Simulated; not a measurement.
Take the following structure.

```
CELL_PARAMETERS angstrom
3.60586 0.00000 0.00000
-1.80293 3.12277 0.00000
0.00000 0.00000 5.77039
ATOMIC_POSITIONS crystal
Hf 0.00000 0.00000 0.00000
S 0.66667 0.33333 0.74761
S 0.33333 0.66667 0.25239
```

Interpret the file: composition, symmetry and coordination.

The material is HfS2. Space group: P-3m1 (No. 164). Lattice: primitive hexagonal. It adopts the structure known as cadmium iodide (CdI₂, 1T) type. The cell comprises 1 formula unit: 1 Hf, 2 S. The coordination shell of Hf holds six S in an octahedral arrangement at 2.54 Å. Each S is bonded to three Hf in a trigonal pyramidal arrangement at 2.54 Å. Some metal-metal contacts may not be counted. The contacts within bonding distance build HfS2 layers parallel to (001).

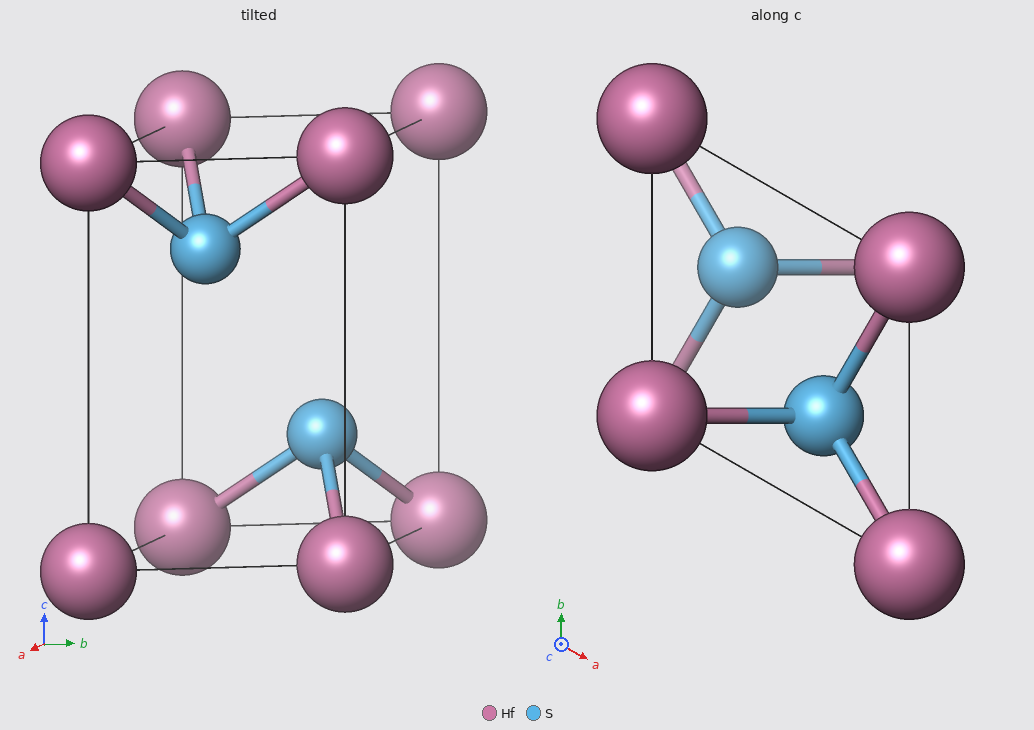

This ball-and-stick model is shown slightly off an axis and along the c axis. The parallelepiped is the conventional unit cell. Colours: hafnium pink, sulfur blue.

It goes back to a structure listed in the Materials Project. Earlier steps of the study may have refined or changed the cell and positions. It went into a calculation with the program.
